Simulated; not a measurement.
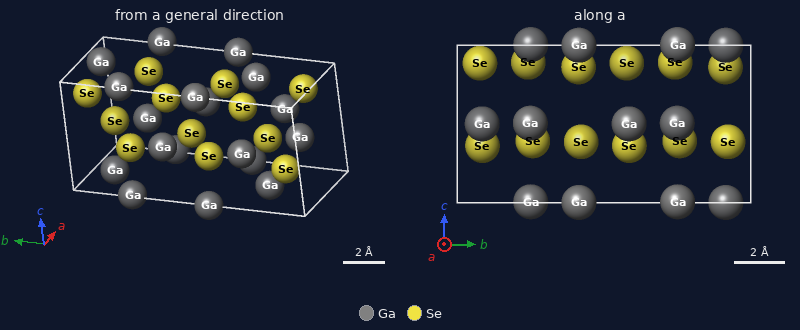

The crystal in a spheres-only representation, seen from a general direction and along the a axis. The conventional unit cell is outlined; an atom on or near a face, edge or corner is repeated at each equivalent position.

Cell dimensions are a = 6.806 Å, b = 11.982 Å, c = 6.768 Å, α = 90.00°, β = 108.61°, γ = 90.00°.

Formula?

Answer. Ga2Se3. The cell holds 8 Ga, 12 Se, counting shared atoms by their share.

What kind of lattice is this?

Answer. Base-centred monoclinic.

Determine the space group.

Answer. Cc (No. 9), with Ga on 4a, Ga on 4a, Se on 4a, Se on 4a and Se on 4a.

Origin of the cell: a structure as deposited in the Crystallography Open Database. Earlier steps of the study may have refined or changed the cell and positions. The program was used for an electronic-structure calculation on it.

Cost: the r2SCAN single point behind this (10 atoms in its input) took 15 min (wall time) on 2 threads of Intel Xeon at 2.5 GHz (Skylake/Cascade Lake), with a peak memory of 3.1 GiB. The host was shared, so the time is rough. The program was a development build.
